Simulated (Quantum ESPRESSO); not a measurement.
# CdO2 (P-3m1) in Quantum ESPRESSO: a series of runs

The runs below take CdO2 through relaxation of cell and atoms, with PBEsol.

All numbers are computed with Quantum ESPRESSO 7.5; they aren't measurements. Logs are shortened: lines on timing, memory, paths and dates and some standing lists are left out, and cuts for length are marked.

### 1 Starting point

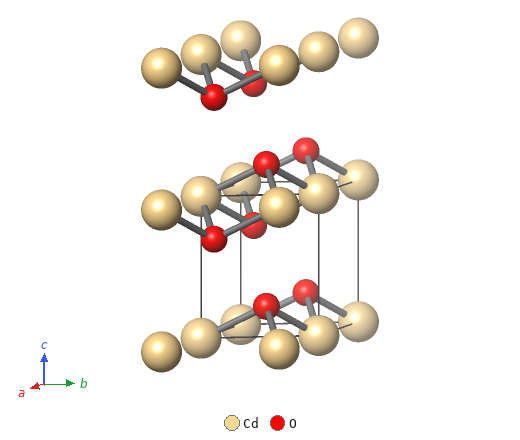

The structure, seen slightly off an axis (cadmium orange, oxygen red).

The cell comes from a database or a generator and needn't be the stable form of this composition.

### 2 Relaxation of cell and atoms, PBEsol, target pressure 5 GPa, at which the enthalpy is minimised

pw.in

```
&CONTROL
  calculation = 'vc-relax'
  prefix = 'pwscf'
  outdir = './tmp'
  pseudo_dir = './pseudo'
  tprnfor = .true.
  tstress = .true.
  disk_io = 'low'
  nstep = 40
  forc_conv_thr = 0.0004
  etot_conv_thr = 1d-05
/
&SYSTEM
  ibrav = 0
  A = 3.47622958
  nat = 3
  ntyp = 2
  ecutwfc = 52
  ecutrho = 414
  nbnd = 19
  occupations = 'smearing'
  smearing = 'fd'
  degauss = 0.00367493
/
&ELECTRONS
  conv_thr = 6d-10
  electron_maxstep = 120
  mixing_beta = 0.5
/
&IONS
  ion_dynamics = 'bfgs'
/
&CELL
  cell_dynamics = 'bfgs'
  press = 50
  press_conv_thr = 0.3
/
ATOMIC_SPECIES
Cd   112.4140 cd_pbesol_v1.uspp.F.UPF
O     15.9990 o_pbesol_v1.2.uspp.F.UPF
CELL_PARAMETERS alat
   0.9999999989    0.0000000000    0.0000000000
  -0.4999999995    0.8660254028    0.0000000000
   0.0000000000    0.0000000000    1.1932687139
ATOMIC_POSITIONS alat
Cd     0.0000000000    0.0000000000    0.0000000000
O     -0.0000000001    0.5773502686    0.2914188920
O      0.4999999995    0.2886751342    0.9018498218
K_POINTS automatic
9 9 7 0 0 0
```

Potentials or basis: GBRV 1.5 PBEsol.

The run is started by

```console
$ OMP_NUM_THREADS=1 mpirun -n 2 pw.x -nk 2 -in pw.in > pw.out
```

pw.out:

```text
This program is part of the open-source Quantum ESPRESSO suite
     for quantum simulation of materials; please cite
[... 13 lines left out ...]
     --------------------
     sticks:   dense  smooth     PW     G-vecs:    dense   smooth      PW
     Sum        1237     613    187                41619    14819    2473

     Using Slab Decomposition

     bravais-lattice index     =            0
     lattice parameter (alat)  =       6.5691  a.u.
     unit-cell volume          =     292.9482 (a.u.)^3
     number of atoms/cell      =            3
     number of atomic types    =            2
     number of electrons       =        24.00
     number of Kohn-Sham states=           19
     kinetic-energy cutoff     =      52.0000  Ry
     charge density cutoff     =     414.0000  Ry
     scf convergence threshold =      6.0E-10
     mixing beta               =       0.5000
     number of iterations used =            8  plain     mixing
     energy convergence thresh.=      1.0E-05
     force convergence thresh. =      4.0E-04
     press convergence thresh. =      3.0E-01
     Exchange-correlation= SLA  PW   PSX  PSC
                           (   1   4  10   8   0   0   0)
     nstep                     =           40

     celldm(1)=   6.569122  celldm(2)=   0.000000  celldm(3)=   0.000000
     celldm(4)=   0.000000  celldm(5)=   0.000000  celldm(6)=   0.000000

     crystal axes: (cart. coord. in units of alat)
               a(1) = (   1.000000   0.000000   0.000000 )
               a(2) = (  -0.500000   0.866025   0.000000 )
               a(3) = (   0.000000   0.000000   1.193269 )

     reciprocal axes: (cart. coord. in units 2 pi/alat)
               b(1) = (  1.000000  0.577350 -0.000000 )
               b(2) = (  0.000000  1.154701  0.000000 )
               b(3) = (  0.000000 -0.000000  0.838034 )

     PseudoPot. # 1 for Cd read from file:
     cd_pbesol_v1.uspp.F.UPF
     Pseudo is Ultrasoft + core correction, Zval = 12.0
     Generated by new atomic code, or converted to UPF format
     Using radial grid of  889 points,  6 beta functions with:
                l(1) =   0
                l(2) =   0
                l(3) =   1
                l(4) =   1
                l(5) =   2
                l(6) =   2
     Q(r) pseudized with  6 coefficients,  rinner =    1.000   1.000   1.000
                                                       1.000   1.000

     PseudoPot. # 2 for O  read from file:
     o_pbesol_v1.2.uspp.F.UPF
     Pseudo is Ultrasoft + core correction, Zval =  6.0
     Generated by new atomic code, or converted to UPF format
     Using radial grid of  737 points,  5 beta functions with:
                l(1) =   0
                l(2) =   0
                l(3) =   1
                l(4) =   1
                l(5) =   2
     Q(r) pseudized with  8 coefficients,  rinner =    0.900   0.900   0.900
                                                       0.900   0.900

     atomic species   valence    mass     pseudopotential
     Cd               12.00   112.41400     Cd( 1.00)
     O                 6.00    15.99900     O ( 1.00)

     12 Sym. Ops., with inversion, found

   Cartesian axes

     site n.     atom                  positions (alat units)
         1        Cd     tau(   1) = (   0.0000000   0.0000000   0.0000000  )
         2        O      tau(   2) = (  -0.0000000   0.5773503   0.2914189  )
         3        O      tau(   3) = (   0.5000000   0.2886751   0.9018498  )

     number of k points=    69  Fermi-Dirac smearing, width (Ry)=  0.0037
                       cart. coord. in units 2pi/alat
        k(    1) = (   0.0000000   0.0000000   0.0000000), wk =   0.0035273
        k(    2) = (   0.0000000   0.0000000   0.1197192), wk =   0.0070547
        k(    3) = (   0.0000000   0.0000000   0.2394383), wk =   0.0070547
        k(    4) = (   0.0000000   0.0000000   0.3591575), wk =   0.0070547
        k(    5) = (   0.0000000   0.1283001   0.0000000), wk =   0.0211640
        k(    6) = (   0.0000000   0.1283001   0.1197192), wk =   0.0211640
[... 61 lines left out ...]
        k(   68) = (  -0.2222222   0.5132002  -0.2394383), wk =   0.0423280
        k(   69) = (  -0.2222222   0.5132002  -0.3591575), wk =   0.0423280

     Dense  grid:    41619 G-vectors     FFT dimensions: (  45,  45,  54)

     Smooth grid:    14819 G-vectors     FFT dimensions: (  32,  32,  36)

     Initial potential from superposition of free atoms

     starting charge      23.5000, renormalised to      24.0000

     negative rho (up, down):  2.104E-02 0.000E+00
     Starting wfcs are   17 randomized atomic wfcs +    2 random wfcs

     Self-consistent Calculation

     iteration #  1     ecut=    52.00 Ry     beta= 0.50
     Davidson diagonalization with overlap
     ethr =  1.00E-02,  avg # of iterations =  5.3

     negative rho (up, down):  2.025E-02 0.000E+00

     total energy              =    -178.50211054 Ry
     estimated scf accuracy    <       0.26864876 Ry

     iteration #  2     ecut=    52.00 Ry     beta= 0.50
     Davidson diagonalization with overlap
     ethr =  1.12E-03,  avg # of iterations =  2.1

     negative rho (up, down):  2.081E-02 0.000E+00

     total energy              =    -178.59588606 Ry
     estimated scf accuracy    <       0.22235478 Ry
[... 55 lines left out ...]
     iteration #  9     ecut=    52.00 Ry     beta= 0.50
     Davidson diagonalization with overlap
     ethr =  4.08E-10,  avg # of iterations =  2.4

     negative rho (up, down):  2.111E-02 0.000E+00

     total energy              =    -178.62657071 Ry
     estimated scf accuracy    <          3.4E-09 Ry

     iteration # 10     ecut=    52.00 Ry     beta= 0.50
     Davidson diagonalization with overlap
     ethr =  1.42E-11,  avg # of iterations =  4.5

     negative rho (up, down):  2.111E-02 0.000E+00

     End of self-consistent calculation

          k = 0.0000 0.0000 0.0000 (  1847 PWs)   bands (ev):

   -12.3191 -10.8795  -2.4899  -2.4899  -2.1273  -1.5134  -1.5134   2.5683
     3.7854   3.7854   4.7072   4.7072   4.7821   7.9623  13.1027  18.2484
    18.2484  19.2840  23.0027

          k = 0.0000 0.0000 0.1197 (  1854 PWs)   bands (ev):

   -12.2673 -10.9439  -2.4867  -2.4867  -2.0753  -1.5174  -1.5174   2.5882
     3.7353   3.7353   4.4761   4.7671   4.7671   8.3381  12.9328  18.2674
    18.2674  19.3757  23.0839

          k = 0.0000 0.0000 0.2394 (  1824 PWs)   bands (ev):

   -12.1282 -11.1110  -2.4797  -2.4797  -1.9527  -1.5257  -1.5257   2.6696
     3.6392   3.6392   3.8667   4.8854   4.8854   9.1626  12.4013  18.3242
    18.3242  19.8951  22.8384
[... 385 lines left out ...]
          k =-0.2222 0.5132-0.2394 (  1850 PWs)   bands (ev):

   -11.4832 -11.4071  -2.0128  -1.9184  -1.5712  -1.4134  -1.3535   1.1415
     2.0813   2.6100   3.4020   4.5527   5.0127  12.2341  14.4460  15.3397
    16.8390  19.1578  20.5087

          k =-0.2222 0.5132-0.3592 (  1849 PWs)   bands (ev):

   -11.4417 -11.4360  -2.0225  -1.9551  -1.5479  -1.4063  -1.3437   1.3692
     1.8947   2.4428   3.1508   4.8458   5.1241  12.4312  13.7109  15.6535
    17.1665  18.5102  19.9767

     the Fermi energy is     4.7603 ev

!    total energy              =    -178.62657071 Ry
     estimated scf accuracy    <          3.2E-10 Ry
     smearing contrib. (-TS)   =      -0.00292629 Ry
     internal energy E=F+TS    =    -178.62364442 Ry

     The total energy is F=E-TS. E is the sum of the following terms:
     one-electron contribution =     -48.08653107 Ry
     hartree contribution      =      42.29718548 Ry
     xc contribution           =     -52.94370812 Ry
     ewald contribution        =    -119.89059071 Ry

     convergence has been achieved in  10 iterations

     negative rho (up, down):  2.111E-02 0.000E+00

     Forces acting on atoms (cartesian axes, Ry/au):

     atom    1 type  1   force =     0.00000000    0.00000000    0.00000000
     atom    2 type  2   force =     0.00000000    0.00000000   -0.01060972
     atom    3 type  2   force =    -0.00000000   -0.00000000    0.01060972

     Total force =     0.015004     Total SCF correction =     0.000005

     Computing stress (Cartesian axis) and pressure

     negative rho (up, down):  2.111E-02 0.000E+00
          total   stress  (Ry/bohr**3)                   (kbar)     P=     -107.89
  -0.00077101  -0.00000000  -0.00000000         -113.42       -0.00       -0.00
  -0.00000000  -0.00077101  -0.00000000           -0.00     -113.42       -0.00
   0.00000000   0.00000000  -0.00065832            0.00        0.00      -96.84

     BFGS Geometry Optimization
     Energy error            =      2.8E-02 Ry
     Gradient error          =      1.1E-02 Ry/Bohr
     Cell gradient error     =      1.6E+02 kbar

     number of scf cycles    =   1
     number of bfgs steps    =   0

     enthalpy           new  =    -178.5269996406 Ry

     new trust radius        =       0.0950694110 bohr
     new conv_thr            =       0.0000000006 Ry

     new unit-cell volume =    269.99218 a.u.^3 (    40.00871 Ang^3 )
     density =      5.99374 g/cm^3

CELL_PARAMETERS (alat=  6.56912185)
   0.972227473  -0.000000000   0.000000000
  -0.486113736   0.841973689   0.000000000
  -0.000000000  -0.000000000   1.163490435

ATOMIC_POSITIONS (alat)
Cd               0.0000000000        0.0000000000        0.0000000000
O               -0.0000000001        0.5613157930        0.2825716856
O                0.4861137363        0.2806578964        0.8809187488

     NEW-OLD atomic charge density approx. for the potential
     New effective cutoffs (rho, wfc):  437.59   55.01

     negative rho (up, down):  2.058E-02 0.000E+00

     Self-consistent Calculation

[... 97 further cycles ...]
     iteration #  2     ecut=    52.00 Ry     beta= 0.50
     Davidson diagonalization with overlap
     ethr =  1.05E-03,  avg # of iterations =  2.0

     negative rho (up, down):  2.054E-02 0.000E+00

     total energy              =    -178.62158328 Ry
     estimated scf accuracy    <       0.16504185 Ry

     iteration #  3     ecut=    52.00 Ry     beta= 0.50
     Davidson diagonalization with overlap
     ethr =  6.88E-04,  avg # of iterations =  1.2

     negative rho (up, down):  2.079E-02 0.000E+00

     total energy              =    -178.64499901 Ry
     estimated scf accuracy    <       0.00340424 Ry

     iteration #  4     ecut=    52.00 Ry     beta= 0.50
     Davidson diagonalization with overlap
     ethr =  1.42E-05,  avg # of iterations =  2.4
[... 51 lines left out ...]
     iteration # 10     ecut=    52.00 Ry     beta= 0.50
     Davidson diagonalization with overlap
     ethr =  8.15E-13,  avg # of iterations =  3.1

     negative rho (up, down):  2.081E-02 0.000E+00

     total energy              =    -178.64582126 Ry
     estimated scf accuracy    <          9.7E-12 Ry

     iteration # 11     ecut=    52.00 Ry     beta= 0.50
     Davidson diagonalization with overlap
     ethr =  1.00E-13,  avg # of iterations =  3.0

     negative rho (up, down):  2.081E-02 0.000E+00

     End of self-consistent calculation

          k = 0.0000 0.0000 0.0000 (  1461 PWs)   bands (ev):

    -9.8040  -7.0218   0.7591   0.7591   0.9571   2.1153   2.1153   6.1278
     7.5131   7.5131   8.1451   8.1451   8.6407  12.2424  17.8104  22.7378
    22.7378  25.6014  30.1595

          k =-0.0000-0.0000 0.1420 (  1443 PWs)   bands (ev):

    -9.6846  -7.1784   0.7790   0.7790   1.0951   2.0911   2.0911   6.0772
     7.2387   7.2387   8.1638   8.4526   8.4526  12.7906  17.8599  22.7765
    22.7765  25.2302  29.0672

          k =-0.0000-0.0000 0.2840 (  1425 PWs)   bands (ev):

    -9.3443  -7.6006   0.8215   0.8215   1.4334   2.0421   2.0421   6.0050
     6.8796   6.8796   7.2541   8.8830   8.8830  13.9538  17.5780  22.9231
    22.9231  25.1588  27.4880

          k =-0.0000-0.0000 0.4259 (  1420 PWs)   bands (ev):

    -8.8507  -8.1585   0.8536   0.8536   1.7436   2.0083   2.0083   6.0731
     6.4809   6.6655   6.6655   9.1518   9.1518  15.2796  16.6009  23.1389
    23.1389  25.9811  26.4295

          k =-0.0000 0.1341-0.0000 (  1453 PWs)   bands (ev):

    -9.7019  -7.1224   0.8443   0.9375   1.0501   2.0748   2.0968   6.0714
     6.7583   7.0891   7.8929   8.4714   8.9668  12.8431  18.2096  21.7432
    22.9820  26.1578  28.3245

          k =-0.0000 0.1341 0.1420 (  1447 PWs)   bands (ev):

    -9.5899  -7.2548   0.8274   0.8744   1.2547   2.0299   2.0854   5.8704
     6.5526   7.4942   8.0582   8.3384   8.6011  13.2790  18.2038  21.6678
    23.2530  25.4015  28.2760

          k =-0.0000 0.1341 0.2840 (  1426 PWs)   bands (ev):
[... 365 lines left out ...]
          k =-0.2323 0.5365-0.2840 (  1435 PWs)   bands (ev):

    -8.3939  -8.1018   1.2085   1.4448   1.9383   2.2094   2.3141   4.0456
     5.1714   5.7801   7.1670   8.3864   9.2685  16.6955  19.3861  19.8861
    21.4111  25.1922  27.4836

          k =-0.2323 0.5365-0.4259 (  1431 PWs)   bands (ev):

    -8.3553  -8.0747   1.1303   1.3256   1.9972   2.3061   2.3111   4.4953
     4.9536   5.6473   6.3277   8.9593   9.4110  17.1077  18.0334  20.3006
    21.7059  25.0474  26.9761

     the Fermi energy is     8.7683 ev

!    total energy              =    -178.64582126 Ry
     estimated scf accuracy    <          2.0E-12 Ry
     smearing contrib. (-TS)   =      -0.00151571 Ry
     internal energy E=F+TS    =    -178.64430555 Ry

     The total energy is F=E-TS. E is the sum of the following terms:
     one-electron contribution =     -21.25507424 Ry
     hartree contribution      =      32.03038639 Ry
     xc contribution           =     -53.18354847 Ry
     ewald contribution        =    -136.23606924 Ry

     convergence has been achieved in  11 iterations

     negative rho (up, down):  2.081E-02 0.000E+00

     Forces acting on atoms (cartesian axes, Ry/au):

     atom    1 type  1   force =     0.00000000   -0.00000000    0.00000000
     atom    2 type  2   force =     0.00000000    0.00000000   -0.00004164
     atom    3 type  2   force =    -0.00000000   -0.00000000    0.00004164

     Total force =     0.000059     Total SCF correction =     0.000002

     Computing stress (Cartesian axis) and pressure

     negative rho (up, down):  2.081E-02 0.000E+00
          total   stress  (Ry/bohr**3)                   (kbar)     P=       48.02
   0.00034151   0.00000000   0.00000000           50.24        0.00        0.00
   0.00000000   0.00034151   0.00000000            0.00       50.24        0.00
  -0.00000000  -0.00000000   0.00029629           -0.00       -0.00       43.59

=------------------------------------------------------------------------------=
   JOB DONE.
=------------------------------------------------------------------------------=
```

Run time: 2.5 min. Hardware: 2 MPI ranks of Intel Xeon 6975P-C (Granite Rapids), shared host; peak memory 0.42 GiB.

What came out:

* Free energy: -2430.6002 eV
* Relaxed volume: 11.16 Å³/atom
* Relaxed cell: a = 3.325 Å, b = 3.325 Å, c = 3.498 Å, α = 90.00°, β = 90.00°, γ = 120.00°
* Space group after relaxing (to 0.05 Å): P-3m1 (No. 164)
* Energy change on relaxing (the enthalpy is what falls): -106.5 meV/atom
* Ionic steps: 16
* Pressure after relaxing: 4.8 GPa
* Band gap on the k mesh: none (metal or under the smearing width)

Stress tensor (GPa, compression positive):
```
5.02 0.00 0.00
0.00 5.02 0.00
0.00 0.00 4.36
```

Step by step:
```csv
step,energy change (eV),largest force (eV/Å),pressure (GPa),volume (Å³)
1,0.0000,0.2728,-10.79,43.41
2,-0.1652,0.2056,-4.10,40.01
3,-0.1366,0.9515,9.08,35.97
4,-0.1943,0.7702,5.49,36.45
5,-0.2338,0.6863,4.06,36.31
6,-0.2733,0.6039,3.30,35.89
7,-0.3124,0.4685,3.18,35.10
8,-0.3223,0.1954,4.50,33.79
9,-0.3146,0.1012,5.07,33.45
10,-0.3155,0.0755,5.02,33.45
11,-0.3169,0.0573,4.97,33.46
12,-0.3184,0.0344,4.93,33.48
13,-0.3197,0.0037,4.91,33.50
14,-0.3198,0.0031,4.95,33.50
15,-0.3197,0.0018,4.97,33.49
16,-0.3195,0.0000,5.00,33.49
```

Final structure:
```cif
data_structure
_symmetry_space_group_name_H-M 'P 1'
_symmetry_Int_Tables_number 1
_cell_length_a 3.3251
_cell_length_b 3.3251
_cell_length_c 3.4978
_cell_angle_alpha 90.000
_cell_angle_beta 90.000
_cell_angle_gamma 120.000
_cell_volume 33.49
loop_
_atom_site_label
_atom_site_type_symbol
_atom_site_fract_x
_atom_site_fract_y
_atom_site_fract_z
_atom_site_occupancy
Cd1 Cd 0.00000 0.00000 0.00000 1
O1 O 0.33333 0.66667 0.29008 1
O2 O 0.66667 0.33333 0.70992 1
```

Caveat: the volume moved by over 15 % at a fixed basis, so the end points are rough.

[end of part 1 of 3]
